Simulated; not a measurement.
# Geometry relaxation of Ti3H (part 2 of 2)

Continued. System: Ti3H (slab, 4 atoms in the cell). Method: DFT PBE, scalar-relativistic, plane waves, PAW, PAW set soft_1, no spin polarisation; cutoff 420 eV, 9×9×1 k-mesh, Gaussian smearing of 0.1 eV. The structure derives from an entry of the Crystallography Open Database. The input holds or restrains some coordinates.

Geometry of the input (Å; fractional positions):
```
2.9075  0.0000  0.0000
-1.4538  2.5180  0.0000
0.0000  0.0000  19.9935
Ti 0.6667  0.3333  0.2001
Ti 0.3333  0.6667  0.3124
Ti 0.0000  0.0000  0.4248
H  0.0000  0.0000  0.5208
```

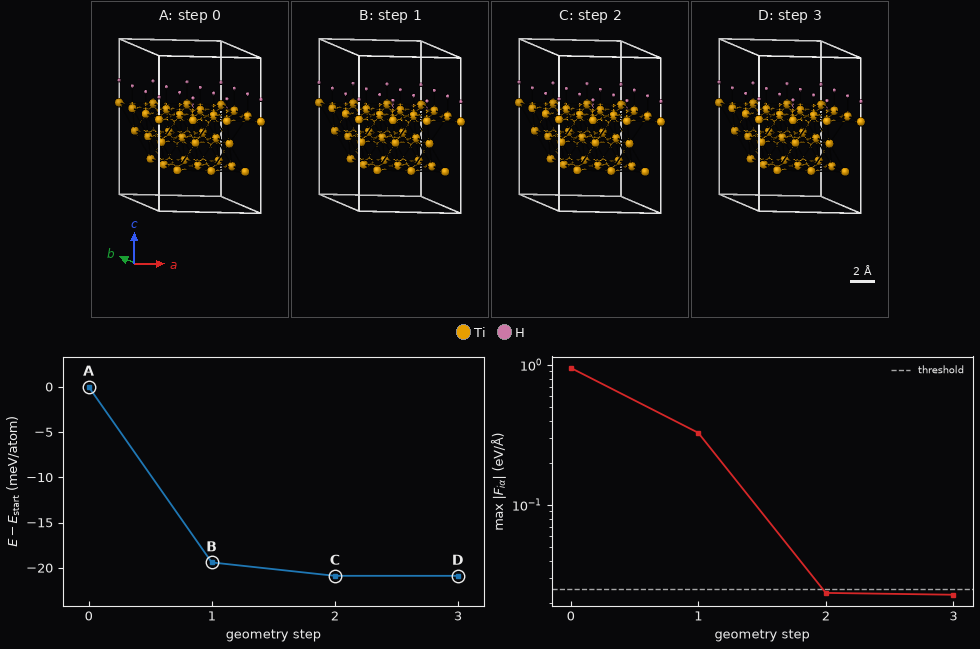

**Figure 1.** Frames of the restrained relaxation (ball-and-stick view of the 3 × 3 repeat of the cell, with the vacuum cut short, seen slightly off an axis) above the curves, on which the letters mark them (the first geometry is step 0 here and step 1 in the log).

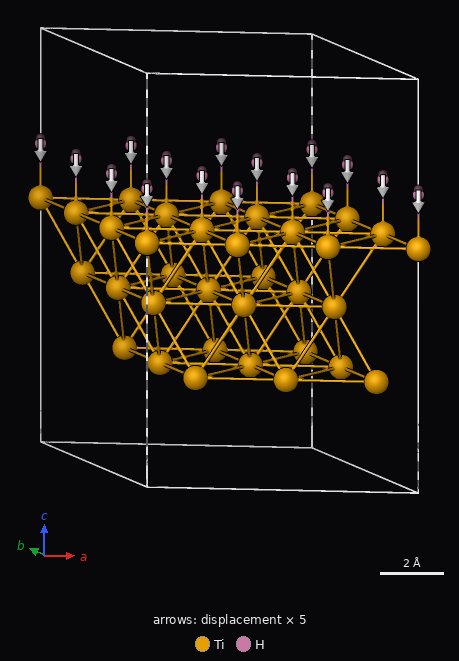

**Figure 2.** Start (faint) and end (solid) with the displacements as white arrows, magnified 5 times (ball-and-stick view of the 3 × 3 repeat of the cell, with the vacuum cut short, seen slightly off an axis). The largest move is that of H4, 0.16 Å. Ti stays in place. The lattice vectors keep their values. Among the contacts that change: Ti3–H4 1.920 → 1.759 Å. The energy falls by 20.9 meV per atom in 3 geometry steps. Largest force component left free by the constraints: 0.95 eV/Å at the start, 0.023 eV/Å at the end. (Atoms are counted from 1 in the order of the input.)

```
WARN: The input density's exchange-correlation potential varies sharply where the density is thin. Do not read a vacuum level from v_tot or v_xc, or from such a field of the output density. On a cell that repeats whose density bears no net charge and no dipole along the vacuum's axis use v_es (v_loc + v_h of the components); under efield.dipole_correction with no amplitude use v_es + v_field, which holds any external_charges[].barrier, or the levels of the report's work_function block, which leave it out; under a non-zero efield.amplitude the vacuum is tilted and has no level; on a cell that repeats and bears such a dipole with no correction it is tilted too, and efield.dipole_correction with no amplitude gives each side of its ramp a level where efield: is served; in a cell that repeats whose density bears a net charge (total_charge, or a fill off its count) it is curved and has none; of a slab under crystal.periodic whose density bears no net charge use v_es, which has a level on each side, short of where the two are joined; of another it falls or rises all the way out and has none; of a slab beside external_charges read slab_vacuum_level instead, which it has where they leave it neutral. The grid or the basis barely resolves most such structure, and the values can differ between equally converged runs; as a rule a tighter scf.convergence.dr2_threshold does not remove it. Where the density itself ripples (under the LDA too) a higher basis.ecutwfc lessens it. The files hold the spikes' plane waves up to the density's cutoff. Files: v_tot and the like, and their columns of v_z.tsv (output.write_potential); v_xc and the like, and their columns of v_comp_z.tsv (output.write_potential_components); where files of the output density stand in their place, no point of their own thin density is over the threshold below, and this is of outcome.potential() and, of a run that writes arrays (npy), the arrays of these names. Measured: with its Gaussian average of σ = 0.25 Å subtracted twice, the exchange-correlation potential is over 0.1 eV at 1 of the grid points where the equally averaged density (valence and model cores) is under 1e-3 e/Å³, and 0.101 eV at the most among them, at an averaged density of 5.4e-8 e/Å³. See output.write_potential in the manual, Limitations
SCF converged after 4 iterations
Free energy (F): -7512.469964 eV
Harris-Foulkes:  -7512.469964 eV  (|F-HF|=9.74e-9)
Internal energy: -7512.434829 eV  (E = F + TS)
E sigma→0 (E₀):  -7512.452397 eV
Entropy (-TS):   -0.035135 eV (-8.784 meV/atom)
Fermi energy:    1.405396 eV
Dipole field:    D = -0.096457 V/Å  (p = -0.078027 e·Å, saw-weighted, corrected)
Work function:   Φ+ = 6.4245 eV   Φ− = 4.4960 eV
Levels:          The Fermi level and band energies are counted from a zero that moves with the ramp; work functions are not
--- Per-component energies (eV) ---
  E_band       = -904.389479
  E_kinetic    = 857.843548
  E_local      = -27190.048389  (includes V_loc(G=0)·N_el)
  E_nonlocal   = 183.215507
  E_hartree    = 13108.808829
  E_xc         = -355.913313
  E_vxc        = -445.849071  (∫ρ·V_xc dr)
  E_paw        = -3128.012254  (= ΣΔE_a)
  E_vpaw       = -524.129738  (= ΣTr[D̂ρ^β])
  E_aug_tail   = -0.001095  (compensation charges beyond the density's cutoff)
  E_efield     = 0.003763  (sawtooth field / dipole correction)
  E_vefield    = -3.032120  (∫n·V_field dr)
  E_ewald      = 9011.668574
  E_smearing   = -0.035135  (= −TS)
  E_closure    = -0.000000  (closes the sum)
  Σ components = -7512.469964   (vs F -7512.469964, Δ=0.00e0)
--- Forces (eV/Å), atoms counted from 1 ---
  atom   1  Ti     0.00000000     0.00000000     0.16253339
  atom   2  Ti    -0.00000000    -0.00000000    -0.85098121
  atom   3  Ti     0.00000000    -0.00000000     0.66555313
  atom   4  H     -0.00000000     0.00000000     0.02288216
  max |Σ_I F_I| component: 1.25e-5 eV/Å
--- Band table (eV; the first three rows and the last of 12) ---
  k-point 0: bands = ["-55.4308", "-55.4029", "-55.2225", "-31.9475", "-31.6854", "-31.4198", "-31.4198", "-31.3868", "-31.3868", "-31.3051", "-31.2101", "-31.2101", "-4.4116", "-3.1551", "-1.8806", "-1.2425", "1.2729", "2.0208", "2.0208", "2.0575", "2.1787", "2.1793", "2.1793"]
  k-point 1: bands = ["-55.4193", "-55.3931", "-55.2151", "-31.9265", "-31.6868", "-31.4858", "-31.4537", "-31.4354", "-31.4017", "-31.2977", "-31.2613", "-31.2217", "-4.0762", "-2.8546", "-1.6108", "-1.0211", "1.2118", "1.5241", "1.8545", "1.9661", "2.1144", "2.2316", "2.3339"]
  k-point 2: bands = ["-55.3902", "-55.3681", "-55.1967", "-31.8787", "-31.7112", "-31.6331", "-31.5993", "-31.4750", "-31.4386", "-31.3772", "-31.3042", "-31.2512", "-3.1710", "-2.0877", "-1.0031", "-0.4473", "0.7278", "1.0214", "1.4125", "1.6202", "1.9542", "2.4497", "2.5827"]
  k-point 11: bands = ["-55.3213", "-55.3042", "-55.1538", "-31.8542", "-31.8139", "-31.7818", "-31.7521", "-31.7203", "-31.6655", "-31.4632", "-31.4187", "-31.3798", "-0.3080", "-0.1568", "-0.0726", "-0.0096", "0.5780", "1.1745", "1.3485", "1.6070", "1.6114", "1.6356", "1.8199"]
--- Relaxed structure (4 steps of the walk, 4 accepted, 0 SCFs on fresh bases) ---
  F+E_penalty+E_count = -7512.46996417 eV   max|allowed force component| = 2.288e-2 eV/Å
  atoms:
    - { symbol: Ti, position: [0.6666666666666667, 0.33333333333333326, 0.2000647625] }
    - { symbol: Ti, position: [0.3333333333333333, 0.6666666666666666, 0.3124429306] }
    - { symbol: Ti, position: [0.0, 0.0, 0.4248138079] }
    - { symbol: H, position: [0.0, 0.0, 0.5128096678790788] }
```

**Trajectory as extended XYZ (Å, eV, eV/Å), 4 frames, from step=1 to step=4**
```
4
Lattice="2.9075 0.0000 0.0000 -1.4538 2.5180 0.0000 0.0000 0.0000 19.9935" Properties=species:S:1:pos:R:3:forces:R:3 step=1 energy=-7512.38643
Ti    1.4538    0.8393    4.0000    0.0000   0.0000   0.1451
Ti    0.0000    1.6787    6.2468    0.0000   0.0000  -0.7489
Ti    0.0000    0.0000    8.4935    0.0000   0.0000   1.5576
H     0.0000    0.0000   10.4135    0.0000   0.0000  -0.9536
4
Lattice="2.9075 0.0000 0.0000 -1.4538 2.5180 0.0000 0.0000 0.0000 19.9935" Properties=species:S:1:pos:R:3:forces:R:3 step=2 energy=-7512.46404
Ti    1.4538    0.8393    4.0000    0.0000   0.0000   0.1643
Ti    0.0000    1.6787    6.2468    0.0000   0.0000  -0.8741
Ti    0.0000    0.0000    8.4935    0.0000   0.0000   0.3800
H     0.0000    0.0000   10.2185    0.0000   0.0000   0.3279
4
Lattice="2.9075 0.0000 0.0000 -1.4538 2.5180 0.0000 0.0000 0.0000 19.9935" Properties=species:S:1:pos:R:3:forces:R:3 step=3 energy=-7512.46996
Ti    1.4538    0.8393    4.0000    0.0000   0.0000   0.1624
Ti    0.0000    1.6787    6.2468    0.0000   0.0000  -0.8502
Ti    0.0000    0.0000    8.4935    0.0000   0.0000   0.6633
H     0.0000    0.0000   10.2529    0.0000   0.0000   0.0236
4
Lattice="2.9075 0.0000 0.0000 -1.4538 2.5180 0.0000 0.0000 0.0000 19.9935" Properties=species:S:1:pos:R:3:forces:R:3 step=4 energy=-7512.46996
Ti    1.4538    0.8393    4.0000    0.0000   0.0000   0.1625
Ti    0.0000    1.6787    6.2468    0.0000   0.0000  -0.8510
Ti    0.0000    0.0000    8.4935    0.0000   0.0000   0.6656
H     0.0000    0.0000   10.2529    0.0000   0.0000   0.0229
```

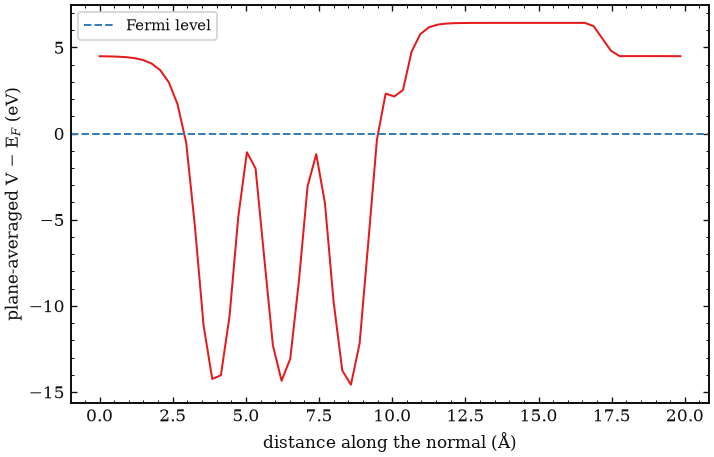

**Figure 3.** Plane average of the electrostatic potential energy of an electron across the cell, from the Fermi level. The vacuum level lies 6.42 eV above the Fermi level on the upper side and 4.50 eV on the lower.

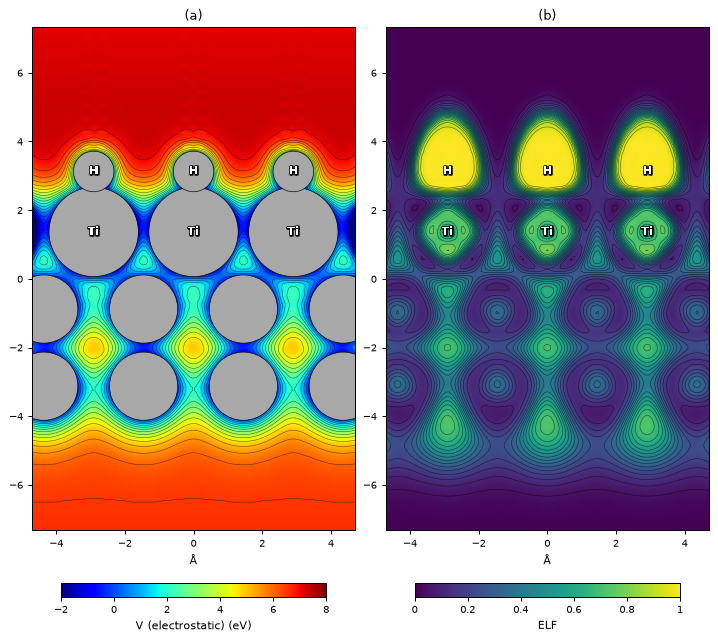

**Figure 4.** (a) electrostatic potential energy of an electron; (b) ELF on the (11̄0) plane of the calculation cell, a cut from vacuum to vacuum. Grey discs, where drawn, cover atomic cores. Ti–H (1.76 Å): the ELF climbs to about 1 towards the hydrogen, as it does in any bond to H. Ti–Ti (2.91 Å): the ELF is about 0.30 at the midpoint (no shared electron pair). The strong features right at Ti lie inside the PAW spheres (semicore, d or f shells) and say nothing about bonding. The plotted fields are those of the smooth pseudo-waves, so they aren't physical inside the PAW spheres.

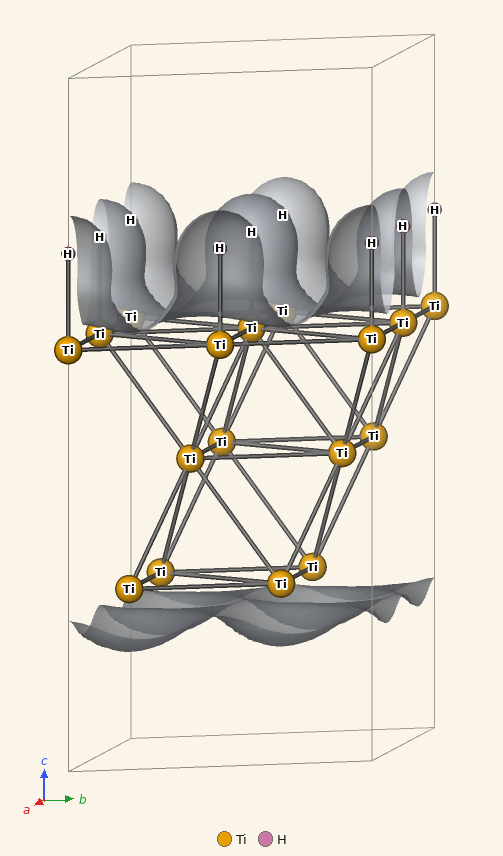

**Figure 5.** Isosurface of the valence charge density (pseudo) at 0.15 e/Å³ (grey), seen slightly off an axis. Sticks mark near contacts. At this value the density is joined into sheets; it holds about 95 % of the electrons treated as valence (semicore included). On the grid the lowest density along these lines, outside the cores, is 0.62 e/Å³ (Ti–H, 1.76 Å), 0.21 e/Å³ (Ti–Ti, 2.80 Å) and 0.2 e/Å³ (Ti–Ti, 2.91 Å).

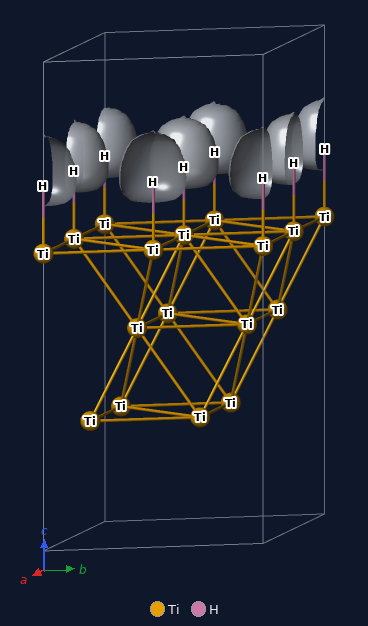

**Figure 6.** Isosurface of the electron localisation function at 0.85 (grey), seen slightly off an axis. Only the valence region is drawn (cores and ρ < 0.01 e/Å³ removed). Sticks mark near contacts. Profiles from the grid: Ti–H (1.76 Å): the ELF climbs to about 1 towards the hydrogen. Ti–Ti (2.80 Å): the ELF is about 0.20 at the midpoint; no shared electron pair.

**Summary**

| quantity | value |
| --- | --- |
| outcome | converged under the restraints of the input |
| electrons treated | 37 |
| free energy | −7512.4700 eV |
| work function, top face | 6.42 eV |
| work function, bottom face | 4.50 eV |
| Fermi energy | 1.405 eV |
| gap on the k-point mesh | none (metallic) |
| final volume | 146.38 Å³ |
| work function (upper face) | 6.42 eV |
| largest force (length of the vector) at the end, held atoms and coordinates included | 0.851 eV/Å |
| wall time | 23 s |
| peak memory | 0.34 GiB |

Notes on the run: the exchange-correlation potential is rough where the density is thin.
